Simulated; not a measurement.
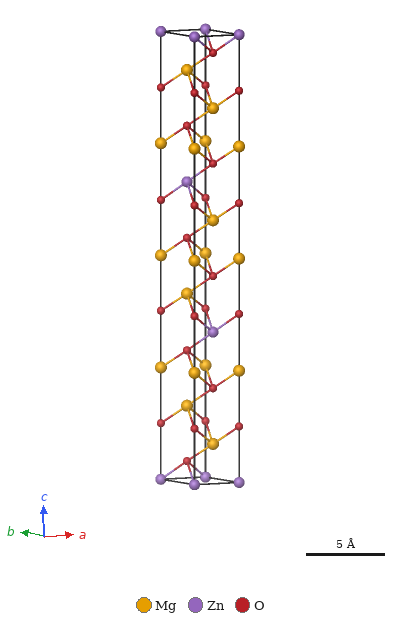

Fig. 1: The structure as given in the input (ball-and-stick view of the cell 3 times as large as that of the calculation, set on its symmetry axes, seen at an oblique angle). An atom can appear more than once, as a periodic image.

## Two runs on Mg$_{3}$ZnO$_{4}$

System: Mg$_{3}$ZnO$_{4}$ (R-3m, 8 atoms in the cell).
Method of the first run: DFT, r2SCAN, plane waves, PAW, no spin polarisation.

The structure derives from a Materials Project entry. The geometry comes from this level: r2SCAN. Text and figures count atoms from 1; the logs count them from 0 in places.

Input file, the first run:
```yaml
crystal:
  lattice:
    - [1.4932348128, 0.8621195212, 9.7354136483]
    - [-1.4932348128, 0.8621195212, 9.7354136483]
    - [0.0, -1.7242390423, 9.7354136483]
  atoms:
    - { symbol: Mg, position: [0.7503125649, 0.7503125649, 0.7503125649] }
    - { symbol: Mg, position: [0.5, 0.5, 0.5] }
    - { symbol: Mg, position: [0.2496874351, 0.2496874351, 0.2496874351] }
    - { symbol: Zn, position: [0.0, 0.0, 0.0] }
    - { symbol: O, position: [0.8748201009, 0.8748201009, 0.8748201009] }
    - { symbol: O, position: [0.623656285, 0.623656285, 0.623656285] }
    - { symbol: O, position: [0.376343715, 0.376343715, 0.376343715] }
    - { symbol: O, position: [0.1251798991, 0.1251798991, 0.1251798991] }
kpoints:
  mp_grid: { grid: [10, 10, 10] }
  band_path:
    path:
      - [0.0, 0.0, 0.0]
      - [0.5, 0.5, 0.5]
      - [0.8281053417, 0.1718946583, 0.5]
      - [0.5, -0.1718946583, 0.1718946583]
      - [0.5, 0.0, 0.0]
      - [0.3359473291, -0.3359473291, 0.0]
      - [0.6640526709, 0.0, 0.3359473291]
      - [0.5, 0.0, 0.5]
    npoints: 1
hamiltonian:
  xc: r2scan
scf:
  occupations: { method: fixed }
  n_extra_bands: 6
output:
  forces: true
  stress: true
  eigenvalues: true
```

Command:
```bash
dft run input.yaml --threads 2 --pin off --max-ram 3686MiB --backend cpu --events-out ev --progress --plain --runs-dir out
```

Hardware: 2 threads of Arm Neoverse V1, 24 GiB of memory available, shared host.

Output, shortened to warnings, some set-up lines, iterations and results (the first run):
```
Basis set: ecut = 500 eV, 1973 PW (Γ), FFT grids on a1−a3, a2−a3, a3, exchange–correlation on 96×96×300 points (64 copies of the dense FFT grid, shifted against one another)
Symmetry: 12 space group operations
k-points: 116 of 1000
Initial density: superposition of atomic densities (neutral atoms: chi_scale 0, normalization atom), corrected by the library's trained network
[...]
SCF iter   1: F=—  HF=-11389.467477 eV  |F-HF|=—  |Δ(HF+E_count)|=         —  Δρ=1.39e-2  dr2=7.61e-2  dr2_τ=2.61e-1  ethr=1.77e-3  ⟨swp⟩=5.0  Hψ=16130  notcnv=0  defer=451
SCF iter   2: F=—  HF=-11389.729110 eV  |F-HF|=—  |Δ(HF+E_count)|=   2.62e-1  Δρ=5.69e-3  dr2=1.87e-2  dr2_τ=8.42e-4  ethr=1.15e-4  ⟨swp⟩=2.5  Hψ=9268  notcnv=0  defer=452
SCF iter   3: F=—  HF=-11389.726879 eV  |F-HF|=—  |Δ(HF+E_count)|=   2.23e-3  Δρ=3.75e-3  dr2=4.82e-3  dr2_τ=4.25e-4  ethr=2.84e-5  ⟨swp⟩=2.0  Hψ=6533  notcnv=0  defer=464
SCF iter   4: F=—  HF=-11389.726111 eV  |F-HF|=—  |Δ(HF+E_count)|=   7.68e-4  Δρ=7.41e-4  dr2=2.27e-4  dr2_τ=3.62e-5  ethr=7.30e-6  ⟨swp⟩=2.0  Hψ=7101  notcnv=0  defer=464
SCF iter   5: F=—  HF=-11389.726124 eV  |F-HF|=—  |Δ(HF+E_count)|=   1.24e-5  Δρ=1.68e-4  dr2=1.82e-5  dr2_τ=1.44e-6  ethr=3.43e-7  ⟨swp⟩=2.3  Hψ=6377  notcnv=0  defer=389
SCF iter   6: F=—  HF=-11389.726131 eV  |F-HF|=—  |Δ(HF+E_count)|=   7.60e-6  Δρ=1.16e-4  dr2=5.97e-6  dr2_τ=9.52e-7  ethr=2.76e-8  ⟨swp⟩=2.0  Hψ=7087  notcnv=0  defer=212
SCF iter   7: F=-11389.726130 eV  HF=-11389.726130 eV  |F-HF|=1.01e-7  |Δ(HF+E_count)|=   1.52e-6  Δρ=1.37e-5  dr2=9.98e-8  dr2_τ=7.31e-9  ethr=1.52e-10  ⟨swp⟩=10.3  Hψ=27101 …
SCF 1 converged in 7 iterations: F = -11389.726130 eV  dr2 = 9.98e-8
NSCF: frozen V_eff on 8 k-points
SCF converged after 7 iterations
Free energy (F): -11389.726130 eV
Harris-Foulkes:  -11389.726130 eV  (|F-HF|=1.01e-7)
Internal energy: -11389.726130 eV  (E = F + TS)
E sigma→0 (E₀):  -11389.726130 eV
Fermi energy:    8.446931 eV
--- Per-component energies (eV) ---
  E_band       = -861.479375
  E_kinetic    = 1077.641312
  E_local      = -6547.742090  (includes V_loc(G=0)·N_el)
  E_nonlocal   = 1101.307945
  E_hartree    = 2386.088414
  E_xc         = -506.412064
  E_vxc        = -605.102637  (∫ρ·V_xc dr)
  E_paw        = -3385.178791  (= ΣΔE_a)
  E_vpaw       = -698.086668  (= ΣTr[D̂ρ^β])
  E_aug_tail   = 0.003962  (compensation charges beyond the density's cutoff)
  E_vtau       = 38.316620  (kinetic-family band-sum trace: ∫τ·v_τ [+ j·A + Jᵃ·Aᵃ] dr)
  E_ewald      = -5515.045813
  E_core_change = -0.389007  (= ΣΔE_core)
  E_smearing   = -0.000000  (= −TS)
  E_closure    = 0.000000  (closes the sum)
  Σ components = -11389.726130   (vs F -11389.726130, Δ=0.00e0)
--- Forces (eV/Å), atoms counted from 1 ---
  atom   1  Mg     0.00000000     0.00000000     0.00002947
  atom   2  Mg    -0.00000000     0.00000000     0.00000000
  atom   3  Mg     0.00000000    -0.00000000    -0.00002947
  atom   4  Zn    -0.00000000     0.00000000     0.00000000
  atom   5  O      0.00000000     0.00000000     0.00002123
  atom   6  O      0.00000000     0.00000000    -0.00000416
  atom   7  O      0.00000000    -0.00000000     0.00000416
  atom   8  O      0.00000000    -0.00000000    -0.00002123
  max |Σ_I F_I| component: 7.23e-20 eV/Å
--- Stress (GPa, compression-positive) ---
        0.018337       0.000000       0.000000
        0.000000       0.018337      -0.000000
        0.000000      -0.000000       0.015683
  P = ⅓ Tr σ = 0.0175 GPa (0.175 kbar)
```

The second run used a changed input.

The two runs side by side:

```csv
quantity,the first run,the second run
outcome,converged,converged
free energy per atom (eV),−1423.7158,−1421.1140
gap on the mesh (eV),4.12,3.39
pressure (GPa),0.02,6.21
largest force (eV/Å),0.000,0.125
SCF iterations,7,7
irreducible k-points,116,116
plane waves at Γ,1973,1425
wall time (shared host),23 s,11 s
```

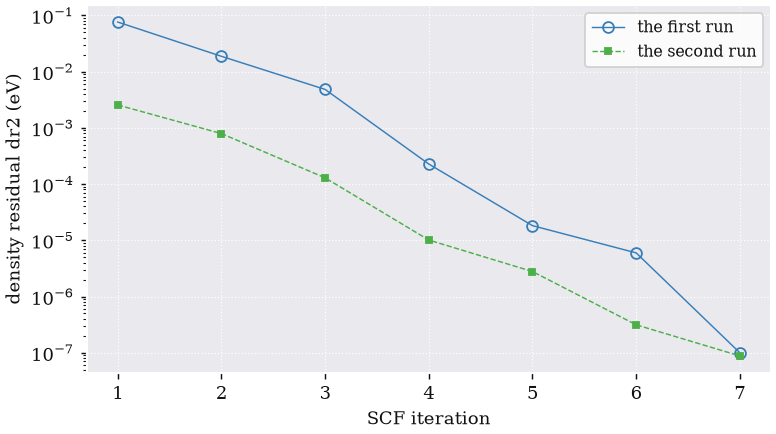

Fig. 2: Convergence of the two runs: density residual dr2 against the SCF iteration. The first run takes 7 iterations in all, and the second run takes 7.

Which change of the input explains these differences?

The change (lines with − go, lines with + come):
```diff
-  xc: r2scan
+  xc: pbe
```

The total energies belong to different methods, so their difference says nothing on which is more stable or more accurate. The gap on the mesh goes from 4.12 to 3.39 eV. The pressure goes from 0.02 to 6.21 GPa. The largest force goes from 0.000 to 0.125 eV/Å. The functional changes from r2SCAN to PBE. The number of SCF iterations is the same. The default cutoff goes from 500 to 420 eV with the change. The plane waves at Γ go from 1973 to 1425. On the same kind of shared host the second run took about 0.47 times as long.

Output, shortened to warnings, some set-up lines, iterations and results (the second run):
```
Basis set: ecut = 420 eV, 1425 PW (Γ), FFT grids on a1−a3, a2−a3, a3, exchange–correlation on 40×40×144 points (8 copies of the dense FFT grid, shifted against one another)
Symmetry: 12 space group operations
k-points: 116 of 1000
Initial density: superposition of atomic densities (neutral atoms: chi_scale 0, normalization atom), corrected by the library's trained network
[...]
SCF iter   1: F=—  HF=-11368.912785 eV  |F-HF|=—  |Δ(HF+E_count)|=         —  Δρ=1.10e-3  dr2=2.55e-3  ethr=1.77e-3  ⟨swp⟩=4.9  Hψ=16253  notcnv=0  defer=453
SCF iter   2: F=—  HF=-11368.912368 eV  |F-HF|=—  |Δ(HF+E_count)|=   4.16e-4  Δρ=5.65e-4  dr2=7.90e-4  ethr=3.87e-6  ⟨swp⟩=2.1  Hψ=8762  notcnv=0  defer=464
SCF iter   3: F=—  HF=-11368.912331 eV  |F-HF|=—  |Δ(HF+E_count)|=   3.78e-5  Δρ=2.26e-4  dr2=1.29e-4  ethr=1.20e-6  ⟨swp⟩=2.7  Hψ=7945  notcnv=0  defer=464
SCF iter   4: F=—  HF=-11368.912296 eV  |F-HF|=—  |Δ(HF+E_count)|=   3.46e-5  Δρ=1.23e-4  dr2=1.01e-5  ethr=1.96e-7  ⟨swp⟩=2.1  Hψ=5933  notcnv=0  defer=441
SCF iter   5: F=—  HF=-11368.912218 eV  |F-HF|=—  |Δ(HF+E_count)|=   7.82e-5  Δρ=6.72e-5  dr2=2.78e-6  ethr=1.53e-8  ⟨swp⟩=2.0  Hψ=8159  notcnv=0  defer=231
SCF iter   6: F=—  HF=-11368.912217 eV  |F-HF|=—  |Δ(HF+E_count)|=   1.18e-6  Δρ=2.63e-5  dr2=3.14e-7  ethr=4.21e-9  ⟨swp⟩=2.0  Hψ=6305  notcnv=0  defer=244
SCF iter   7: F=-11368.912217 eV  HF=-11368.912217 eV  |F-HF|=5.35e-8  |Δ(HF+E_count)|=   1.91e-7  Δρ=1.34e-5  dr2=8.78e-8  ethr=1.52e-10  ⟨swp⟩=10.5  Hψ=22466  notcnv=0
SCF 1 converged in 7 iterations: F = -11368.912217 eV  dr2 = 8.78e-8
NSCF: frozen V_eff on 8 k-points
SCF converged after 7 iterations
Free energy (F): -11368.912217 eV
Harris-Foulkes:  -11368.912217 eV  (|F-HF|=5.35e-8)
Internal energy: -11368.912217 eV  (E = F + TS)
E sigma→0 (E₀):  -11368.912217 eV
Fermi energy:    8.851448 eV
--- Per-component energies (eV) ---
  E_band       = -792.354424
  E_kinetic    = 1075.048912
  E_local      = -6532.616907  (includes V_loc(G=0)·N_el)
  E_nonlocal   = 1098.469303
  E_hartree    = 2374.392212
  E_xc         = -526.214994
  E_vxc        = -550.345316  (∫ρ·V_xc dr)
  E_paw        = -3342.954511  (= ΣΔE_a)
  E_vpaw       = -631.714878  (= ΣTr[D̂ρ^β])
  E_aug_tail   = 0.009582  (compensation charges beyond the density's cutoff)
  E_ewald      = -5515.045813
  E_smearing   = -0.000000  (= −TS)
  E_closure    = -0.000000  (closes the sum)
  Σ components = -11368.912217   (vs F -11368.912217, Δ=0.00e0)
--- Forces (eV/Å), atoms counted from 1 ---
  atom   1  Mg     0.00000000    -0.00000000    -0.01363406
  atom   2  Mg     0.00000000     0.00000000     0.00000000
  atom   3  Mg     0.00000000     0.00000000     0.01363406
  atom   4  Zn     0.00000000     0.00000000     0.00000000
  atom   5  O      0.00000000    -0.00000000    -0.00270854
  atom   6  O      0.00000000    -0.00000000    -0.12505929
  atom   7  O      0.00000000     0.00000000     0.12505929
  atom   8  O      0.00000000     0.00000000     0.00270854
  max |Σ_I F_I| component: 1.17e-17 eV/Å
--- Stress (GPa, compression-positive) ---
        6.270399       0.000000       0.000000
        0.000000       6.270399      -0.000000
        0.000000      -0.000000       6.075124
  P = ⅓ Tr σ = 6.2053 GPa (62.053 kbar)
```

For the second run: The cell is under a pressure of 6.2 GPa at this level, so it is not at its volume of zero pressure.
